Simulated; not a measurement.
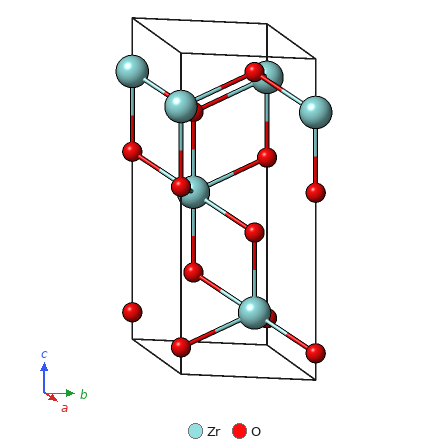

System: ZrO₂, space group Fm-3m (No. 225). The picture shows the cell.

Structure:
```yaml
crystal:
  lattice:
    - [2.53500, -2.53500, 0.00000]
    - [2.53500, 0.00000, -2.53500]
    - [5.07000, 5.07000, 5.07000]
  atoms:
    - { symbol: Zr, position: [0.66667, 0.66667, 0.16668] }
    - { symbol: Zr, position: [0.00000, 0.00000, 0.83335] }
    - { symbol: Zr, position: [0.33333, 0.33333, 0.50002] }
    - { symbol: O, position: [0.66667, 0.66667, 0.41668] }
    - { symbol: O, position: [0.00000, 0.00000, 0.08335] }
    - { symbol: O, position: [0.33333, 0.33333, 0.75002] }
    - { symbol: O, position: [0.66667, 0.66667, 0.91668] }
    - { symbol: O, position: [0.00000, 0.00000, 0.58335] }
    - { symbol: O, position: [0.33333, 0.33333, 0.25002] }
```

Method: rigid opening of a crystal across a plane by lengthening cell vector c along the normal, one cut a cell, unrelaxed, by plane-wave density functional theory with PAW datasets, free energies less that of the undisturbed cell; scalar-relativistic. Level: PBE, no spin polarisation.

wave cutoff 420 eV; k mesh 7×7×3; occupations Gaussian; smearing width 0.05 eV; k shift (0, 0, 0) (mesh steps); start as given; height of the cut 0 (fraction of cell vector c).

Describe the result: the separation energy against opening. The opening takes the values −0.30, −0.15, 0.00, 0.25, 0.50, 0.75, 1.00, 1.50, 2.00, 3.00, 4.50, 6.00 Å.

The energy levels off at about 1590 mJ/m², the work of separating the two rigid halves, or 793 mJ/m² for each new face on average. The energy rises on both sides of the starting structure, which is therefore the lowest of these points. The separation energy is 1528.9 mJ/m² at opening −0.30 Å and 1586.1 mJ/m² at 6.00 Å; the lowest computed point is at opening 0.00 Å (0.0 mJ/m²). The greatest sampled traction is 15.4 GPa.

```
opening (Å)  separation energy (mJ/m²)
      -0.30                     1528.9
      -0.15                      349.2
       0.00                        0.0
       0.25                      166.6
       0.50                      558.6
       0.75                      898.4
       1.00                     1138.8
       1.50                     1402.7
       2.00                     1509.7
       3.00                     1571.6
       4.50                     1584.4
       6.00                     1586.1
```

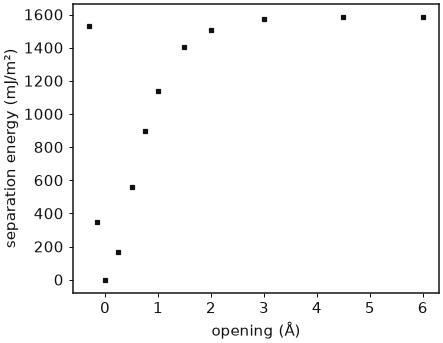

Caveats: odd k mesh can miss points on the zone edge; reference crystal is not relaxed.

Time and hardware: 12 of the runs behind this (PBE single point; inputs of 9 atoms) took 1.3 to 5.2 s of wall time each (median 3.4 s), on 2 threads of Arm Neoverse V1 or Intel Xeon 6975P-C (Granite Rapids). Launch command: `dft run input.yaml --threads 2 --pin off --max-ram 5120MiB --backend cpu --events-out ev --progress --plain --runs-dir out`. The hosts were shared, so the times are rough. The program was a development build.
